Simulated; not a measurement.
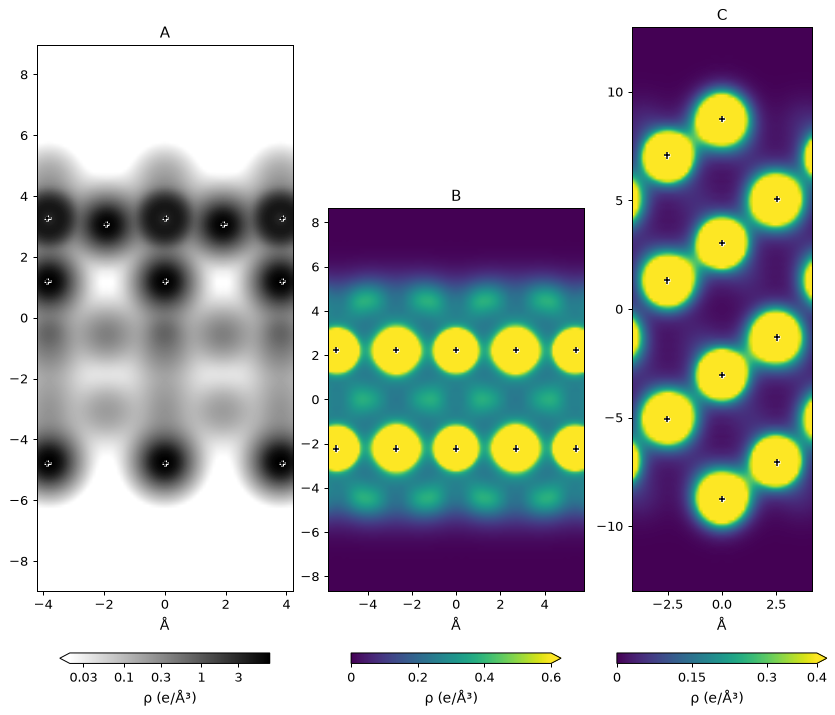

The valence charge density (pseudo) of 3 systems, each on a plane through atoms (crosses mark nuclei in the plane).

Method: DFT PBEsol, scalar-relativistic, plane waves, PAW.

System 1: Bi$_{2}$Te$_{3}$ (slab), the (110) plane of the calculation cell, a cut from vacuum to vacuum. Built by placing these elements on a known structure type.

```cif
data_structure
_symmetry_space_group_name_H-M 'P 1'
_symmetry_Int_Tables_number 1
_cell_length_a 4.3823
_cell_length_b 4.3823
_cell_length_c 32.5737
_cell_angle_alpha 90.000
_cell_angle_beta 90.000
_cell_angle_gamma 120.000
_cell_volume 541.76
loop_
_atom_site_label
_atom_site_type_symbol
_atom_site_fract_x
_atom_site_fract_y
_atom_site_fract_z
_atom_site_occupancy
Te1 Te 0.00000 0.00000 0.23091 1
Bi1 Bi 0.33333 0.66667 0.28300 1
Te2 Te 0.66667 0.33333 0.34495 1
Bi2 Bi 0.00000 0.00000 0.40681 1
Te3 Te 0.33333 0.66667 0.45972 1
Te4 Te 0.66667 0.33333 0.54028 1
Bi3 Bi 0.00000 0.00000 0.59319 1
Te5 Te 0.33333 0.66667 0.65505 1
Bi4 Bi 0.66667 0.33333 0.71700 1
Te6 Te 0.00000 0.00000 0.76909 1
```

System 2: TaRu (slab), the (11̄0) plane of the calculation cell, a cut from vacuum to vacuum. Not relaxed (largest force component 1.8 eV/Å); computed without spin polarisation.

System 3: Ta$_{2}$O$_{5}$ (slab), the (010) plane of the calculation cell, a cut from vacuum to vacuum. 

```yaml
crystal:
  lattice:
    - [3.85982, 0.00000, 0.00000]
    - [0.00000, 6.78375, 0.00000]
    - [0.00000, 0.00000, 24.68272]
  atoms:
    - { symbol: O, position: [0.00000, 0.76532, 0.30682] }
    - { symbol: O, position: [0.50000, 0.06136, 0.31283] }
    - { symbol: Ta, position: [0.00000, 0.04032, 0.33053] }
    - { symbol: O, position: [0.00000, 0.32960, 0.34392] }
    - { symbol: Ta, position: [0.00000, 0.59096, 0.36733] }
    - { symbol: O, position: [0.50000, 0.60787, 0.37543] }
    - { symbol: O, position: [0.00000, 0.94751, 0.40007] }
    - { symbol: O, position: [0.00000, 0.60381, 0.45140] }
    - { symbol: O, position: [0.50000, 0.90136, 0.47742] }
    - { symbol: Ta, position: [0.00000, 0.90568, 0.48177] }
    - { symbol: O, position: [0.00000, 0.17820, 0.50000] }
    - { symbol: Ta, position: [0.00000, 0.45072, 0.51823] }
    - { symbol: O, position: [0.50000, 0.45505, 0.52258] }
    - { symbol: O, position: [0.00000, 0.75259, 0.54860] }
    - { symbol: O, position: [0.00000, 0.40889, 0.59993] }
    - { symbol: O, position: [0.50000, 0.74853, 0.62457] }
    - { symbol: Ta, position: [0.00000, 0.76545, 0.63267] }
    - { symbol: O, position: [0.00000, 0.02681, 0.65608] }
    - { symbol: Ta, position: [0.00000, 0.31609, 0.66947] }
    - { symbol: O, position: [0.50000, 0.29504, 0.68717] }
    - { symbol: O, position: [0.00000, 0.59109, 0.69318] }
```

Match each panel to its system.

Answer. Panel A is system 3, Ta$_{2}$O$_{5}$: the plane holds O and Ta. Ta–O (1.94 Å): ρ is about 1 e/Å³ halfway. Panel B is system 2, TaRu: the plane holds Ta and Ru. Ta–Ru (2.72 Å): ρ is about 0.37 e/Å³ halfway. Panel C is system 1, Bi$_{2}$Te$_{3}$: the plane holds Te and Bi. Bi–Te (3.05 Å): ρ at the midpoint is about 0.3 e/Å³.

Wall-clock times: PBEsol single point (2 runs, 10 atoms), 50 s to 2.9 min each; PBEsol relaxation (21 atoms), 9 min. They ran on 4 threads of Intel Xeon at 2.5 GHz (Skylake/Cascade Lake). Launch command: `dft run input.yaml --threads 4 --pin off --max-ram 9216MiB --backend cpu --events-out ev --progress --plain --runs-dir out`. This isn't a like-for-like benchmark. The hosts were shared, and the program was a development build.
